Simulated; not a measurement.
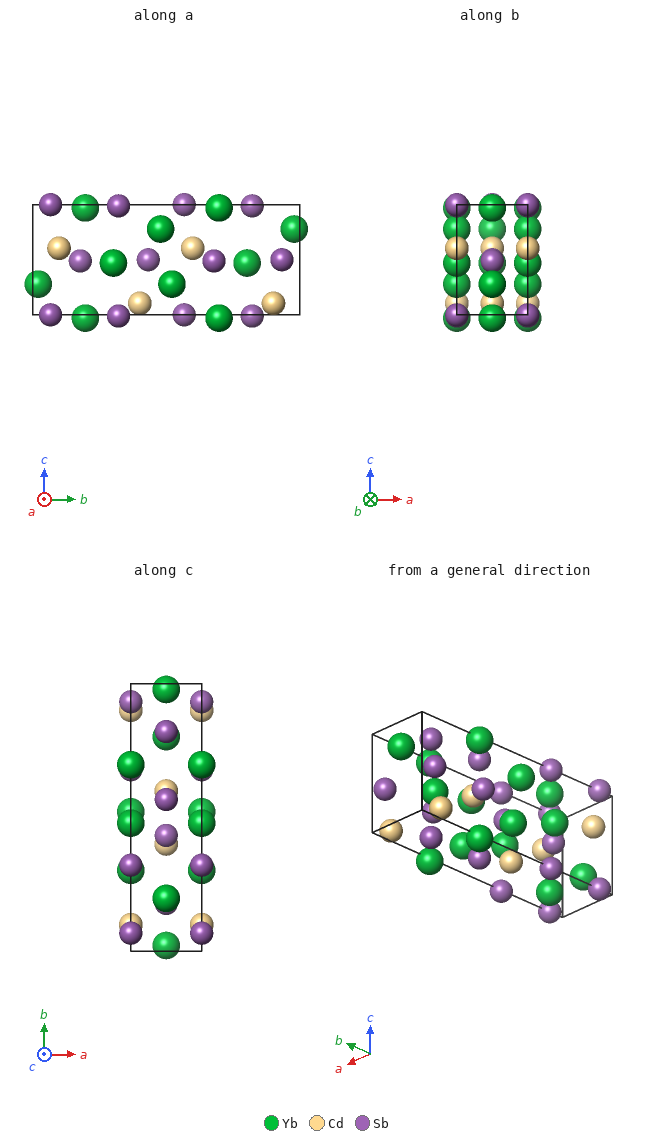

Shown here is a spheres-only view of the crystal, taken along the a axis, along the b axis, along the c axis and from a general direction. One conventional unit cell is outlined, and atoms on its boundary appear in each equivalent place.

What composition does the cell have?

Yb2CdSb2. The cell holds 8 Yb, 4 Cd, 8 Sb, counting shared atoms by their share.

What are the crystal system and the lattice centring?

Base-centred orthorhombic.

Determine the space group.

Cmc2_1 (No. 36), with Yb on 4a, Yb on 4a, Cd on 4a, Sb on 4a and Sb on 4a.

The picture shows a measured structure from the Crystallography Open Database, scaled to 103.9 % of the listed volume; the geometry isn't optimised. It was the input of a calculation with the program.

Run time: the run behind this (10 atoms in its input) needed 3.5 min (wall time) on one thread of Intel Xeon Platinum 8375C (Ice Lake). The host was shared with other jobs. The program was a development build.
